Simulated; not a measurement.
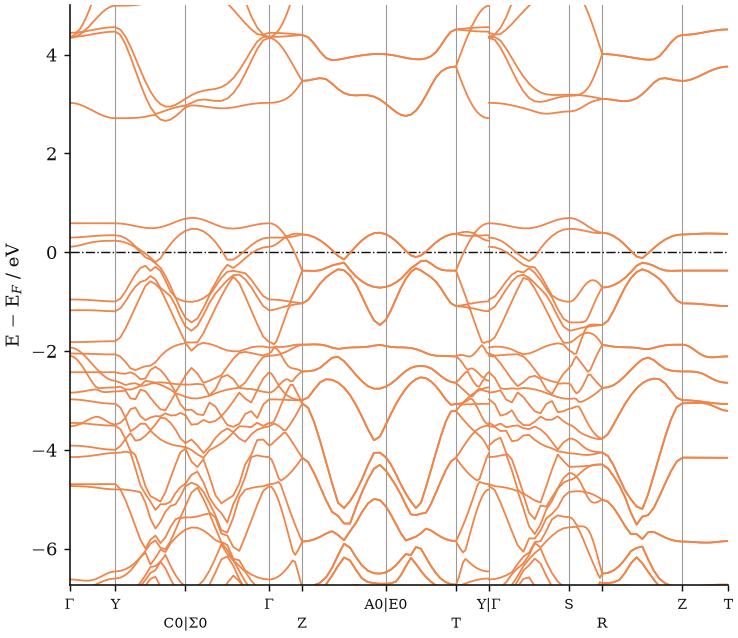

Band structure. Energies are counted from the Fermi level.

Which of these calculations gave it?
A. NaIrO3, space group Cmcm (No. 63), 10 atoms in the cell; PBE
B. CsFe2As2, space group I4/mmm, 5 atoms in the cell; PBE
C. TiBrO, space group Pmmn (No. 59), 6 atoms in the cell; PBE+U+D3(BJ)
D. SrNbNO2, space group P4/mmm, 5 atoms in the cell; HSE06

Answer. A. A metal: 3 bands cross the Fermi level along this path. The last band that the electron count would fill rises to 0.33 eV above the Fermi level between T and Y, leaving holes there, and the next band dips to 0.20 eV below it between Y and C0, holding electrons: an overlap of 0.54 eV. At R the nearest levels lie 0.72 eV below and 0.39 eV above the Fermi level.

DFT PBE, scalar-relativistic, plane waves, PAW, no spin polarisation, 12×12×6 k mesh, Gaussian smearing of 0.1 eV.

Spin-orbit coupling is left out, which matters for Ir.

Time and hardware: 4 timed runs behind this (inputs of 5 to 10 atoms) took 2.9 to 8.9 min of wall time each, on 2 threads of Arm Neoverse V1 or Arm Neoverse V2. The hosts were shared, so the times are rough. The program was a development build.
